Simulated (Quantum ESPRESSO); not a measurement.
**Run report: BaTiO₃, single-point calculation (part 2 of 2)**

Continued. System: BaTiO₃ (5 atoms in the cell). Method: Kohn-Sham DFT of a periodic cell, PBEsol, GBRV 1.5 PBEsol, no spin polarisation (Quantum ESPRESSO 7.5); cutoff 612.26 eV, 7×7×7 k-mesh, fermi-dirac of 0.05 eV. The structure derives from an entry of the Crystallography Open Database.

Geometry of the input (Å; fractional positions):
```
2.8274  1.6324  2.3184
-2.8274  1.6324  2.3184
0.0000  -3.2648  2.3184
Ba 0.0000  0.0000  0.0000
Ti 0.4845  0.4845  0.4845
O  0.5086  0.0175  0.5086
O  0.0175  0.5086  0.5086
O  0.5086  0.5086  0.0175
```

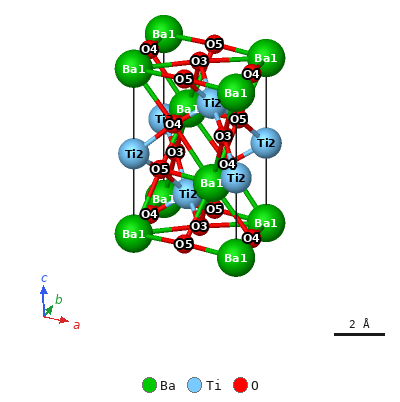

*The structure as given in the input (ball-and-stick view of the cell 3 times as large as that of the calculation, set on its symmetry axes, seen slightly off an axis; atoms are numbered from 1 in the order of the input).*

**Output, continued**
```
   -45.7825 -22.1808 -22.1766 -22.1664 -14.3892  -6.5142  -5.8159  -5.7972
     0.3687   0.4387   0.5658   7.4309   7.6603   7.8697   8.3477   8.5028
     8.9654   9.0802   9.6420   9.7439  12.7262  12.9562  13.0196  14.9766
    15.5192  15.8977  15.9708  18.1870

          k =-0.2139-0.1235 0.3478 (  2214 PWs)   bands (ev):

   -45.7819 -22.2009 -22.1975 -22.1654 -14.3012  -6.4486  -5.7945  -5.7152
     0.3501   0.5929   0.6337   6.6032   7.0951   7.1227   7.6656   7.9052
     8.5223   9.1359   9.2139   9.7392  13.4301  13.5647  13.7901  15.2693
    16.8886  17.1878  17.8571  18.7623

          k =-0.2139-0.2470 0.4348 (  2202 PWs)   bands (ev):

   -45.7816 -22.2169 -22.1979 -22.1647 -14.2681  -6.4179  -5.7584  -5.6867
     0.3815   0.5256   0.6696   6.2457   6.6402   6.9807   7.4928   7.7779
     8.6757   8.9498   9.1999   9.7993  13.5116  13.9872  14.1293  15.2921
    17.3544  17.7710  18.6486  18.9122

          k =-0.2139 0.4940-0.0870 (  2201 PWs)   bands (ev):

   -45.7816 -22.2171 -22.1978 -22.1647 -14.2678  -6.4192  -5.7620  -5.6833
     0.3774   0.5356   0.6696   6.2177   6.5846   7.0698   7.4824   7.7915
     8.6848   8.9655   9.1623   9.8052  13.4988  13.9757  14.1360  15.2874
    17.3482  17.7742  18.6460  18.9498

          k =-0.2139 0.3705 0.0000 (  2217 PWs)   bands (ev):

   -45.7819 -22.2020 -22.1965 -22.1653 -14.3005  -6.4517  -5.7989  -5.7112
     0.3478   0.5938   0.6479   6.5712   6.8351   7.4260   7.6381   7.9414
     8.5420   9.1312   9.1754   9.7547  13.3625  13.5761  13.7975  15.2592
    16.8990  17.1739  17.8554  18.8121

          k =-0.3209-0.1852 0.5217 (  2206 PWs)   bands (ev):

   -45.7813 -22.2176 -22.2132 -22.1640 -14.2406  -6.2211  -5.7760  -5.7426
     0.3324   0.3784   0.7437   6.0797   6.2446   6.5780   7.4830   7.5114
     8.6027   9.1701   9.3278  10.0477  13.9900  14.0201  14.3418  15.3154
    17.9301  18.0913  18.3399  19.9601

          k =-0.3209 0.5557 0.0000 (  2210 PWs)   bands (ev):

   -45.7813 -22.2178 -22.2130 -22.1640 -14.2404  -6.2216  -5.7832  -5.7357
     0.3283   0.3852   0.7437   6.0584   6.2221   6.6238   7.4559   7.5398
     8.6025   9.2104   9.2829  10.0486  13.9765  14.0234  14.3458  15.3129
    17.8796  18.1582  18.3361  19.9319

          k = 0.0000-0.0000 0.2609 (  2220 PWs)   bands (ev):

   -45.7824 -22.1796 -22.1796 -22.1734 -14.3701  -6.4845  -5.8026  -5.8026
     0.3653   0.3653   0.6814   7.2560   7.6985   7.6985   8.2210   8.2210
     8.6970   9.2702   9.5411   9.5411  13.0678  13.0678  13.0879  15.4773
    15.4773  16.2493  16.2493  18.2233

          k = 0.0000-0.1235 0.3478 (  2204 PWs)   bands (ev):

   -45.7820 -22.2001 -22.1786 -22.1740 -14.3248  -6.4885  -5.7754  -5.7410
     0.3585   0.3917   0.7656   6.7601   7.3657   7.5573   7.8456   7.9776
     8.4613   9.2448   9.3170   9.4531  13.1450  13.5612  13.5677  15.4529
    16.3102  16.9010  17.1375  18.6101

          k = 0.0000-0.2470 0.4348 (  2205 PWs)   bands (ev):

   -45.7818 -22.2177 -22.1778 -22.1732 -14.2874  -6.5468  -5.7533  -5.6278
     0.3521   0.5400   0.7013   6.2989   7.1555   7.4581   7.4785   7.8595
     8.5883   9.0953   9.1815   9.2520  13.1932  13.9846  14.0309  15.4260
    16.7720  17.5387  18.0436  19.0688

          k = 0.0000 0.4940-0.0870 (  2208 PWs)   bands (ev):

   -45.7818 -22.2178 -22.1778 -22.1731 -14.2870  -6.5485  -5.7534  -5.6283
     0.3530   0.5300   0.7187   6.2736   7.0717   7.4758   7.5891   7.8419
     8.5884   9.0550   9.2175   9.2671  13.1855  13.9472  14.0277  15.4362
    16.7815  17.5307  18.0398  19.0519

          k = 0.0000 0.3705 0.0000 (  2205 PWs)   bands (ev):

   -45.7820 -22.2004 -22.1786 -22.1738 -14.3239  -6.4922  -5.7756  -5.7422
     0.3605   0.3898   0.7828   6.7078   7.2266   7.5810   7.9649   8.0120
     8.4887   9.1346   9.4050   9.5104  13.1120  13.4664  13.5699  15.4699
    16.3406  16.8776  17.1237  18.5953

          k = 0.0000 0.2470 0.0870 (  2202 PWs)   bands (ev):

   -45.7824 -22.1805 -22.1796 -22.1726 -14.3694  -6.4869  -5.8042  -5.8028
     0.3669   0.3677   0.6901   7.2208   7.6128   7.6981   8.2295   8.2560
     8.7560   9.1585   9.6074   9.6888  12.8720  13.0766  13.1147  15.4881
    15.5269  16.2261  16.2414  18.1994

          k =-0.1070-0.0617 0.4348 (  2206 PWs)   bands (ev):

   -45.7817 -22.2004 -22.1969 -22.1750 -14.2863  -6.3689  -5.7722  -5.7210
     0.2747   0.3160   0.7694   6.5533   7.0770   7.1338   7.6862   7.8444
     8.1866   9.1393   9.3990   9.6736  13.6151  13.6602  13.8301  15.8064
    16.8736  17.4031  17.8670  18.5667

          k =-0.1070-0.1852 0.5217 (  2208 PWs)   bands (ev):

   -45.7815 -22.2163 -22.1974 -22.1743 -14.2546  -6.3260  -5.7324  -5.6831
     0.2252   0.3572   0.6514   6.2455   6.7389   6.9999   7.5081   7.7631
     8.2712   9.0926   9.3179   9.7736  13.6859  14.0614  14.1598  15.8298
    17.3534  17.9470  18.5528  18.6576

          k =-0.1070 0.5557 0.0000 (  2206 PWs)   bands (ev):

   -45.7815 -22.2165 -22.1973 -22.1742 -14.2542  -6.3273  -5.7346  -5.6819
     0.2255   0.3563   0.6599   6.2118   6.6669   7.0916   7.5159   7.7637
     8.2734   9.1449   9.2775   9.7786  13.6724  14.0276  14.1645  15.8376
    17.3497  17.9468  18.4935  18.7201

          k =-0.1070 0.4322 0.0870 (  2210 PWs)   bands (ev):

   -45.7817 -22.2014 -22.1961 -22.1749 -14.2854  -6.3709  -5.7766  -5.7196
     0.2727   0.3212   0.7839   6.4913   6.8687   7.3276   7.6805   7.8901
     8.2126   9.1932   9.3781   9.7024  13.4872  13.6567  13.8395  15.8272
    16.8842  17.3809  17.8434  18.5580

          k =-0.1070 0.3087 0.1739 (  2202 PWs)   bands (ev):

   -45.7820 -22.2003 -22.1791 -22.1734 -14.3241  -6.4896  -5.7769  -5.7426
     0.3596   0.3932   0.7769   6.7244   7.2880   7.5651   7.8521   7.9863
     8.4920   9.1783   9.4271   9.5525  13.0078  13.4850  13.6161  15.5017
    16.3223  16.8802  17.1204  18.5684

          k =-0.2139-0.1235 0.6087 (  2205 PWs)   bands (ev):

   -45.7812 -22.2171 -22.2127 -22.1736 -14.2277  -6.1273  -5.7457  -5.7150
     0.2015   0.2161   0.5473   6.0840   6.5541   6.5737   7.5539   7.6039
     8.1195   9.2871   9.4382  10.0513  14.0805  14.1197  14.3820  15.8669
    17.8906  18.0228  18.4723  19.2592

          k =-0.2139 0.6175 0.0870 (  2208 PWs)   bands (ev):

   -45.7812 -22.2173 -22.2126 -22.1736 -14.2275  -6.1257  -5.7528  -5.7107
     0.1951   0.2208   0.5538   6.0652   6.4631   6.6715   7.5057   7.6355
     8.1438   9.3282   9.4177  10.0510  14.0460  14.1085  14.3907  15.8768
    17.8377  18.0556  18.4734  19.2035

          k =-0.2139 0.4940 0.1739 (  2208 PWs)   bands (ev):

   -45.7815 -22.2165 -22.1974 -22.1742 -14.2542  -6.3238  -5.7385  -5.6823
     0.2244   0.3567   0.6636   6.2183   6.6556   7.0673   7.4654   7.7881
     8.2928   9.1704   9.3279   9.7786  13.5803  14.0285  14.1903  15.8616
    17.3250  17.9471  18.4784  18.6681

          k =-0.2139 0.3705 0.2609 (  2209 PWs)   bands (ev):

   -45.7818 -22.2178 -22.1782 -22.1728 -14.2871  -6.5455  -5.7546  -5.6303
     0.3549   0.5348   0.7127   6.2865   7.0835   7.4531   7.5025   7.8693
     8.5226   9.1114   9.2361   9.3795  13.0622  13.9385  14.0641  15.4767
    16.7633  17.5270  18.0208  19.0375

          k = 0.4278 0.2470-0.4348 (  2205 PWs)   bands (ev):

   -45.7812 -22.2171 -22.2128 -22.1735 -14.2275  -6.1233  -5.7457  -5.7202
     0.2020   0.2064   0.5619   6.0726   6.5327   6.5795   7.5127   7.5969
     8.1787   9.3388   9.4375  10.0490  14.0002  14.1257  14.3932  15.8923
    17.8650  17.9849  18.4642  19.2497

          k = 0.4278 0.1235-0.3478 (  2207 PWs)   bands (ev):

   -45.7815 -22.2164 -22.1975 -22.1742 -14.2543  -6.3227  -5.7330  -5.6882
     0.2256   0.3490   0.6684   6.2307   6.7030   6.9940   7.4759   7.7530
     8.3091   9.2149   9.3206   9.7722  13.5733  14.0280  14.1873  15.8786
    17.3242  17.9275  18.5030  18.6203

          k = 0.3209 0.1852-0.2609 (  2211 PWs)   bands (ev):

   -45.7817 -22.2004 -22.1972 -22.1748 -14.2857  -6.3679  -5.7723  -5.7257
     0.2762   0.3132   0.7844   6.5082   7.0842   7.0892   7.6339   7.8369
     8.2620   9.2997   9.3675   9.6890  13.4264  13.6730  13.8539  15.8689
    16.8603  17.3792  17.8442  18.5036

          k = 0.0000-0.0000 0.5217 (  2211 PWs)   bands (ev):

   -45.7814 -22.1993 -22.1993 -22.1931 -14.2519  -6.2021  -5.7210  -5.7210
     0.1077   0.1077   0.6677   6.4715   7.0535   7.0535   7.3413   7.7843
     7.7843   9.4838   9.4838   9.7200  13.9225  13.9484  13.9484  16.8029
    16.8029  17.9711  17.9711  18.2897

          k = 0.0000-0.1235 0.6087 (  2216 PWs)   bands (ev):

   -45.7811 -22.2151 -22.1984 -22.1937 -14.2236  -6.1045  -5.6812  -5.6786
    -0.0246   0.0984   0.4339   6.2203   6.8721   7.0490   7.1223   7.7712
     7.8598   9.4034   9.6741   9.8130  14.0160  14.2409  14.2737  16.7064
    17.3594  18.2354  18.2420  18.4004

          k = 0.0000 0.6175 0.0870 (  2211 PWs)   bands (ev):

   -45.7811 -22.2153 -22.1985 -22.1935 -14.2233  -6.1046  -5.6832  -5.6786
    -0.0238   0.1001   0.4375   6.1824   6.8006   7.0577   7.2301   7.7615
     7.8656   9.4146   9.6926   9.7955  13.9960  14.2224  14.2815  16.6978
    17.3536  18.2407  18.2465  18.3803

          k = 0.0000 0.4940 0.1739 (  2212 PWs)   bands (ev):

   -45.7814 -22.2004 -22.1993 -22.1921 -14.2512  -6.2011  -5.7266  -5.7212
     0.1093   0.1095   0.6796   6.3940   6.9014   7.0715   7.5038   7.7669
     7.8500   9.4976   9.5540   9.6900  13.7630  13.9653  13.9890  16.7844
    16.8318  17.8973  17.9621  18.2964

          k =-0.1070-0.0617 0.6956 (  2224 PWs)   bands (ev):

   -45.7809 -22.2159 -22.2119 -22.1948 -14.1984  -5.9042  -5.6749  -5.6564
    -0.1092  -0.0802   0.1509   6.0637   6.5746   7.0439   7.2076   7.7416
     7.8073   9.6554   9.7448  10.0667  14.2847  14.3676  14.4915  16.7563
    17.5658  17.8961  18.0877  18.4601

          k =-0.1070 0.6792 0.1739 (  2226 PWs)   bands (ev):

   -45.7809 -22.2161 -22.2118 -22.1947 -14.1982  -5.8999  -5.6821  -5.6547
    -0.1104  -0.0792   0.1545   6.0390   6.5784   7.0435   7.2013   7.7700
     7.8070   9.6802   9.7395  10.0633  14.2533  14.3679  14.5004  16.7425
    17.5182  17.9156  18.1183  18.4444

          k =-0.1070 0.5557 0.2609 (  2212 PWs)   bands (ev):

   -45.7811 -22.2152 -22.1991 -22.1930 -14.2233  -6.0989  -5.6893  -5.6790
    -0.0232   0.0944   0.4458   6.1871   6.7963   7.0114   7.1914   7.7752
     7.9229   9.4699   9.6808   9.7996  13.9281  14.2092  14.3145  16.7273
    17.3019  18.0789  18.2728  18.4875

          k = 0.5348 0.3087-0.3478 (  2222 PWs)   bands (ev):

   -45.7809 -22.2159 -22.2121 -22.1946 -14.1982  -5.8964  -5.6749  -5.6657
    -0.1145  -0.0796   0.1603   6.0376   6.5799   7.0179   7.2041   7.7362
     7.8600   9.6930   9.7445  10.0613  14.2280  14.3763  14.5030  16.7355
    17.5220  17.8918  18.0693  18.5081

          k =-0.0000-0.0000 0.7826 (  2236 PWs)   bands (ev):

   -45.7806 -22.2150 -22.2150 -22.2079 -14.1745  -5.7089  -5.6151  -5.6151
    -0.2964  -0.2964  -0.1810   5.9285   6.5791   6.5791   7.6613   7.8022
     7.8022  10.0176  10.0176  10.1141  14.4758  14.6074  14.6074  16.9865
    16.9865  17.2735  18.2775  18.2775

          k =-0.0000 0.7410 0.2609 (  2245 PWs)   bands (ev):

   -45.7806 -22.2151 -22.2150 -22.2077 -14.1744  -5.7000  -5.6247  -5.6151
    -0.2962  -0.2961  -0.1800   5.9107   6.5810   6.5944   7.6179   7.8006
     7.8484  10.0252  10.0307  10.1032  14.4582  14.6121  14.6122  16.9058
    16.9728  17.3576  18.2500  18.2930

     the Fermi energy is    11.3351 ev

!    total energy              =    -286.73904339 Ry
     estimated scf accuracy    <          8.4E-10 Ry
     smearing contrib. (-TS)   =      -0.00000000 Ry
     internal energy E=F+TS    =    -286.73904339 Ry

     The total energy is F=E-TS. E is the sum of the following terms:
     one-electron contribution =     -73.45946121 Ry
     hartree contribution      =      60.51999321 Ry
     xc contribution           =     -67.32617793 Ry
     ewald contribution        =    -206.47339746 Ry

     convergence has been achieved in  10 iterations

     negative rho (up, down):  8.840E-02 0.000E+00

     Forces acting on atoms (cartesian axes, Ry/au):

     atom    1 type  1   force =    -0.00000000   -0.00000000   -0.00504298
     atom    2 type  2   force =     0.00000000    0.00000000    0.00381099
     atom    3 type  3   force =     0.00249202   -0.00143877    0.00041066
     atom    4 type  3   force =    -0.00249202   -0.00143877    0.00041066
     atom    5 type  3   force =    -0.00000000    0.00287753    0.00041066

     Total force =     0.008081     Total SCF correction =     0.000015

     Computing stress (Cartesian axis) and pressure

     negative rho (up, down):  8.840E-02 0.000E+00
          total   stress  (Ry/bohr**3)                   (kbar)     P=       -2.14
  -0.00001131  -0.00000000   0.00000000           -1.66       -0.00        0.00
   0.00000000  -0.00001131  -0.00000000            0.00       -1.66       -0.00
   0.00000000  -0.00000000  -0.00002107            0.00       -0.00       -3.10

=------------------------------------------------------------------------------=
   JOB DONE.
=------------------------------------------------------------------------------=
```

**File pp_potential.out**
```
This program is part of the open-source Quantum ESPRESSO suite
     for quantum simulation of materials; please cite
         "P. Giannozzi et al., J. Phys.:Condens. Matter 21 395502 (2009);
         "P. Giannozzi et al., J. Phys.:Condens. Matter 29 465901 (2017);
         "P. Giannozzi et al., J. Chem. Phys. 152 154105 (2020);
          URL
     in publications or presentations arising from this work. More details at

     ./tmp/pwscf.save/

     IMPORTANT: XC functional enforced from input :
     Exchange-correlation= PBESOL
                           (   1   4  10   8   0   0   0)
     Any further DFT definition will be discarded
     Please, verify this is what you really want

     G-vector sticks info
     --------------------
     sticks:   dense  smooth     PW     G-vecs:    dense   smooth      PW
     Sum        1641     825    241                49917    17659    2909

     Using Slab Decomposition

     Check: negative core charge=   -0.000006

     negative rho (up, down):  8.840E-02 0.000E+00

     Calling punch_plot, plot_num =  11
     Writing data to file  potential.dat
     Reading data from file  potential.dat

     Writing data to be plotted to file potential.cube
     Plot Type: 3D                     Output format: Gaussian cube

=------------------------------------------------------------------------------=
   JOB DONE.
=------------------------------------------------------------------------------=
```

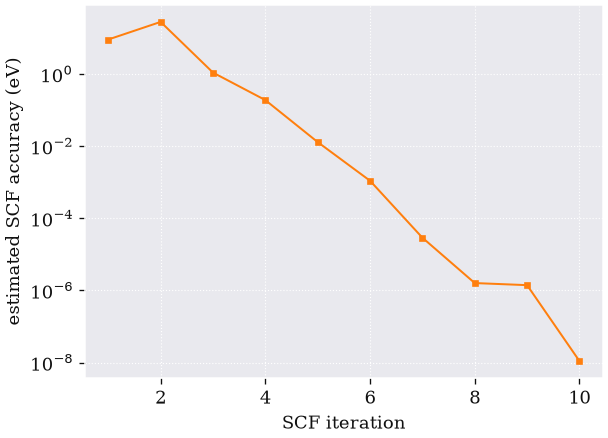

*Convergence of the self-consistent field: estimated SCF accuracy against the iteration.*

The field takes 10 iterations in all.

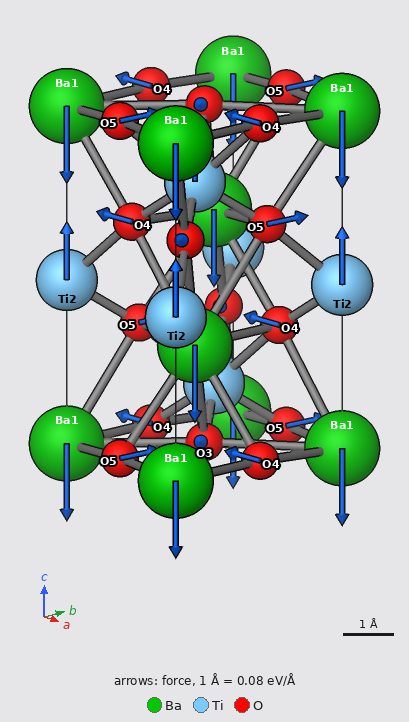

*Forces on the atoms as blue arrows (ball-and-stick view of the cell 3 times as large as that of the calculation, set on its symmetry axes, seen slightly off an axis; atoms are numbered from 1 in the order of the input).*

The largest act on Ba1 (0.13 eV/Å); Ti2 (0.10 eV/Å); all 3 O atoms (0.07 eV/Å). The geometry is not a stationary point of this energy.

The PBEsol single point behind this (5 atoms in its input) took 39 s on 2 MPI ranks of Arm Neoverse V1. The host was shared with other jobs, which can slow a run.
